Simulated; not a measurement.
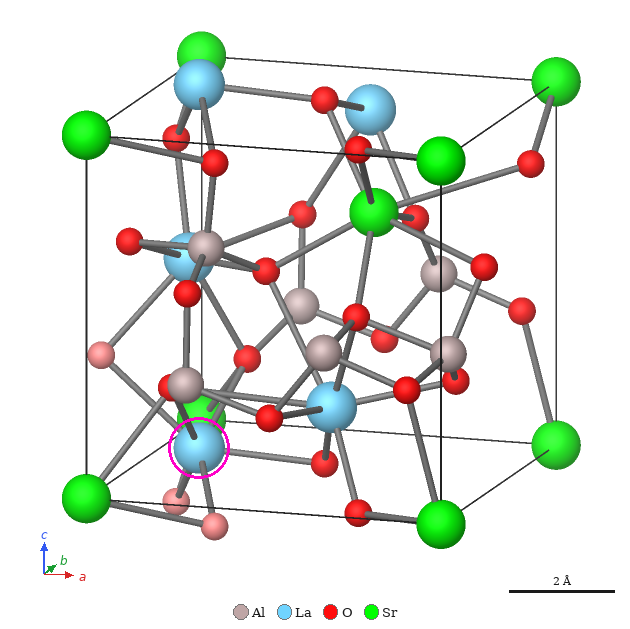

Ball-and-stick representation of a periodic structure, projected slightly off an axis. Atoms at the boundary of the simulation cell (the box) are drawn once for each face, edge or corner they touch. The neighbours of the ringed atom that lie outside the box are added in fainter colours.

Edges and angles: a = 7.141 Å, b = 7.141 Å, c = 7.141 Å, α = 90.00°, β = 90.00°, γ = 90.00°.

Sticks mark Al–O up to 2.25 Å, La–O up to 3.10 Å, O–Sr up to 3.37 Å (cut-off distances).

The composition is SrLa$_{2}$Al$_{2}$O$_{7}$.

> Is the arrangement of atoms in the cell ordered?

No. The atoms show no order inside the cell (space group P1); it is a periodic model of a disordered solid.

> Identify the circled atom and its coordination.

It is a lanthanum atom, bonded to six O at about 2.2 to 2.7 Å.

Provenance: a structure based on an entry of the Materials Project. It was relaxed with DFT PBE, scalar-relativistic, plane waves, PAW under a constraint or pressure on the cell, so some stress remains.

Timing: the PBE cell relaxation behind this (24 atoms in its input) took 42 s on 8 threads of AMD EPYC 7B13 (Zen 3), with a peak memory of 0.58 GiB. The host was shared, so the time is rough. The program was a development build.
